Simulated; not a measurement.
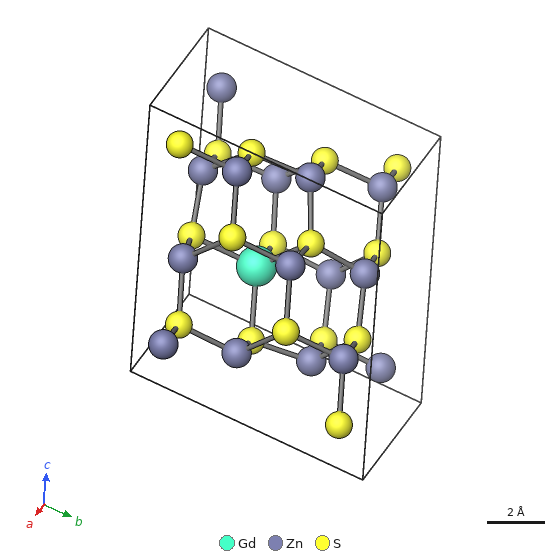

Ball-and-stick drawing of the structure, looking slightly off an axis. Atoms at the boundary of the supercell (the box) are drawn once for each face, edge or corner they touch. The host is ZnS, in a cell of 32 sites, and the cell is neutral.

> Spot the defect.

Gadolinium on a zinc site (a substitutional impurity). It is bonded to four S in a tetrahedral arrangement at about 2.6 Å.

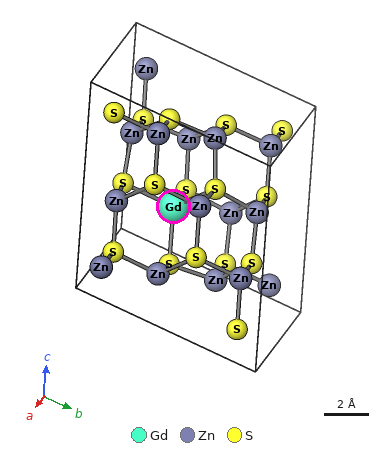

The same cell with a ring at the defect's site.

The atoms were relaxed in the host's cell with DFT PBE, scalar-relativistic, plane waves, PAW.

Time and hardware: the PBE relaxation behind this (32 atoms in its input) needed 64 s on 8 threads of Arm Neoverse V2, with a peak memory of 2.5 GiB. The machine was shared, so the time is rough. The program was a development build.
